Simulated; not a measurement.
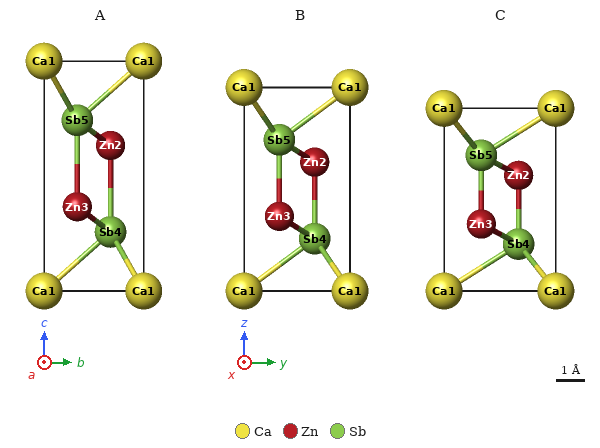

A scan of crystalline CaZn$_{2}$Sb$_{2}$ (P-3m1): the ratio of the cell's length along z to its lengths across, counted as 1 for the reference, is changed at fixed volume (a c/a path), with the atoms kept at their fractional coordinates. x, y and z are the Cartesian axes of the input. A ball-and-stick model of the cell of the calculation, repeated 2 × 1 × 1 with one cell outlined, seen along the a axis.

These are results of DFT PBE, scalar-relativistic, plane waves, PAW, not measurements. Set-up: plane-wave cutoff 420 eV; k-point mesh 15 × 15 × 8; occupations gaussian; smearing width 0.15 eV; no spin polarisation. Energies (free energies at the smearing named) are counted from the relaxed crystal.

Order these geometries by energy, lowest first.

Lowest first: B (the relative ratio 1.00, 0.0 meV/atom), C (the relative ratio 0.85, 94.6 meV/atom), A (the relative ratio 1.20, 114.3 meV/atom). Over the whole scan: the lowest computed point lies at the relative ratio 1.00 (0.0 meV/atom). At the ends of the scan the energy is 94.6 meV/atom (0.85) and 114.3 meV/atom (1.20). The distortion keeps the space group P-3m1. At the relative ratio 1.20 the cell of the drawing goes a 4.491 → 4.226 Å, b 4.491 → 4.226 Å, c 7.474 → 8.440 Å.

Cost: 5 of the runs behind this (PBE single point; inputs of 5 atoms) needed 46 to 60 s of wall time each (median 47 s), on one thread (processor not recorded). The program was a development build.
